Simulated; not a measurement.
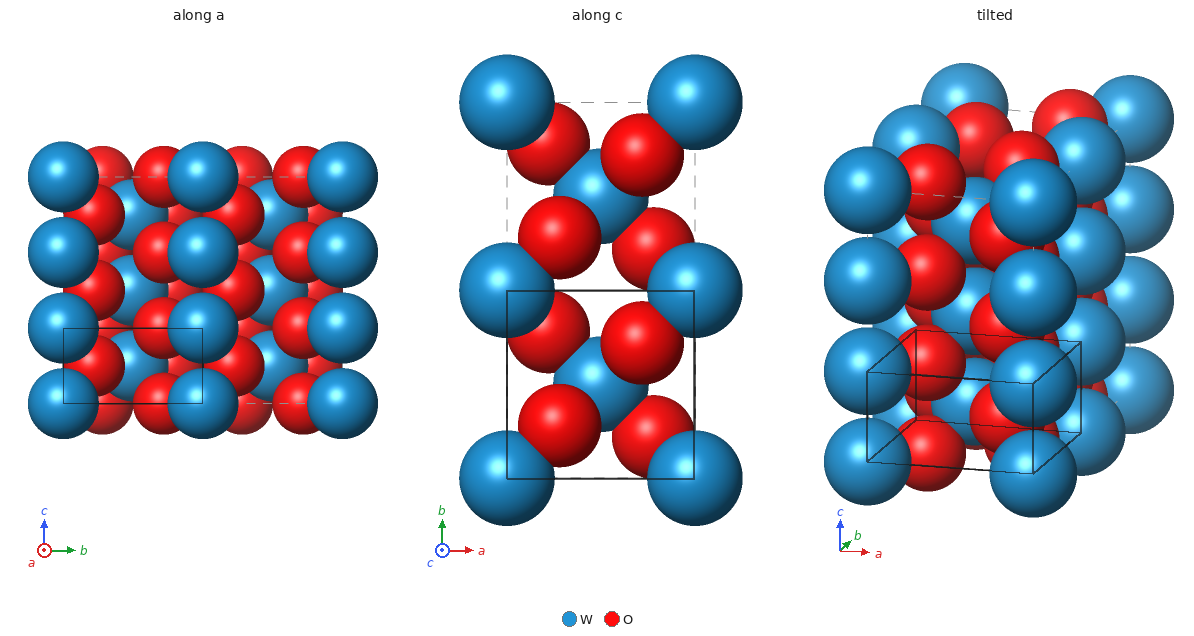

Figure: space-filling view along the a axis, along the c axis and slightly off an axis. The structure is repeated 1×2×3 times; solid lines mark one conventional unit cell.

- The structure is one of WO2.
- It belongs to space group P4_2/mnm (No. 136) and has a primitive tetragonal lattice.
- Counting shared atoms by their share gives 2 W, 4 O, or 6 atoms.
- The W atoms are each bonded to six O and two W. Around each O lie three W.

Provenance: a structure as deposited in the Crystallography Open Database. Cell shown after relaxation with DFT PBE, scalar-relativistic, plane waves, PAW.

Run time: the PBE cell relaxation behind this needed 1.7 min on one thread of Intel Xeon Platinum 8259CL (Skylake/Cascade Lake). Shared host; development build.
